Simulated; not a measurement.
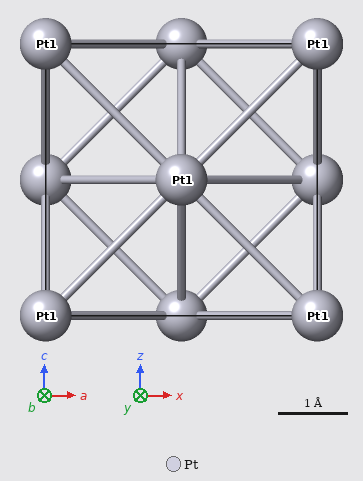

A scan of a crystal of Pt (Fm-3m): the cell is strained in shear in the xz plane, with the atoms kept at their fractional coordinates. x, y and z are the Cartesian axes of the input. The picture shows the reference cell. Style: ball-and-stick. Shown: the conventional cell (4 times the calculation's cell), along the b axis. Lengths and directions refer to the drawn axes.

Theory: DFT PBE, scalar-relativistic, plane waves, PAW. (plane-wave cutoff 420 eV; k-point mesh 26 × 26 × 26; occupations gaussian; smearing width 0.15 eV; no spin polarisation). Energies (free energies at the smearing named) are counted from the relaxed crystal.

```xyz
1
Lattice="0.0000 1.9851 1.9851 1.9851 0.0000 1.9851 1.9851 1.9851 0.0000" Properties=species:S:1:pos:R:3 pbc="T T T"
Pt    0.0000    0.0000    0.0000
```

### Give the energy at each point (the strain: −0.100, −0.050, 0.000, 0.025, 0.075).

| engineering shear strain | ΔE (meV/atom) |
| --- | --- |
| −0.100 | 37.0 |
| −0.050 | 8.2 |
| 0.000 | 0.0 |
| 0.025 | 2.0 |
| 0.075 | 19.5 |

Of the computed points the lowest is at the strain 0.00, 0.0 meV/atom. At the ends of the scan the energy is 37.0 meV/atom (−0.10) and 19.5 meV/atom (0.075). The distortion takes the space group from Fm-3m to Immm. At the strain −0.10 the cell of the drawing goes a 3.970 → 3.975 Å, c 3.970 → 3.975 Å, β 90.0° → 95.7°.

The computed profile:

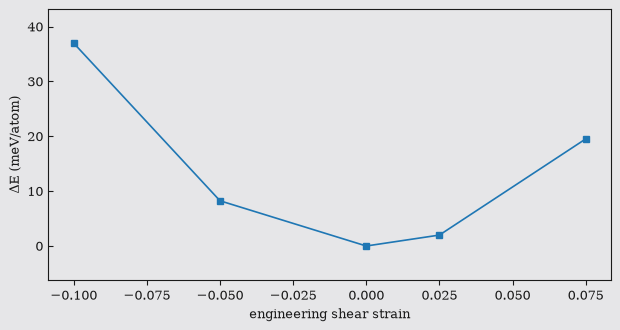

Time and hardware: 5 of the runs behind this (PBE single point) took 4.4 to 20 s of wall time each (median 18 s), on 1 to 2 threads of Arm Neoverse V2 or Intel Xeon at 2.7 GHz. Launch command of the longest: `dft run input.yaml --threads 1 --pin off --max-ram 2560MiB --backend cpu --events-out ev --progress --plain --runs-dir out`. The hosts were shared, and the program was a development build.
